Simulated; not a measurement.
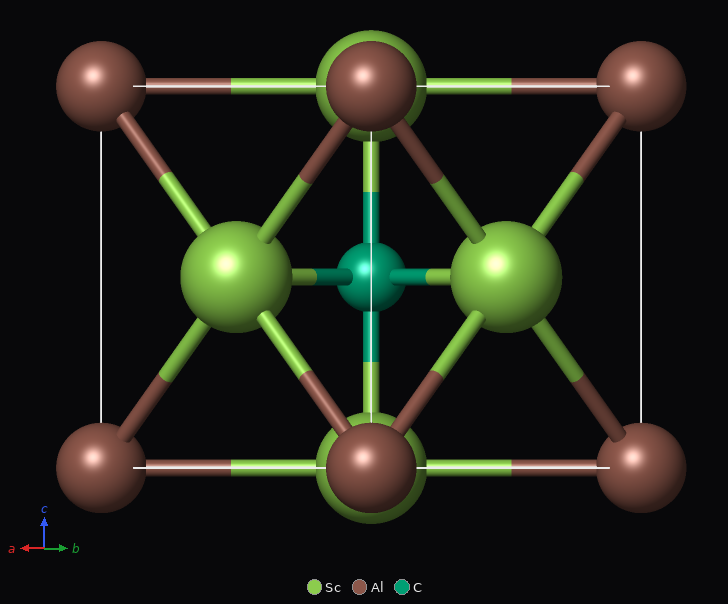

The crystal in a ball-and-stick representation, seen along [110]. One conventional unit cell is framed, with atoms on its boundary repeated.

Unit-cell dimensions: a = 4.51 Å, b = 4.51 Å, c = 4.51 Å, α = 90.00°, β = 90.00°, γ = 90.00°.

A stick is drawn for Al–Sc up to 3.67 Å, C–Sc up to 2.84 Å (cut-off distances).

The composition is Sc₃AlC.

### How is C coordinated?

Six Sc in an octahedral arrangement at about 2.3 Å.

### What kind of network do the bonds form?

The bonds build a three-dimensional framework.

The model was built from a structure listed in the Materials Project. Earlier steps of the study may have refined or changed the cell and positions. It went into a calculation with the program.

The PBE single point behind this (5 atoms in its input) took 1.5 s of wall time on one thread of Intel Xeon 6975P-C (Granite Rapids), with a peak memory of 0.42 GiB. The host was shared, and the program was a development build.
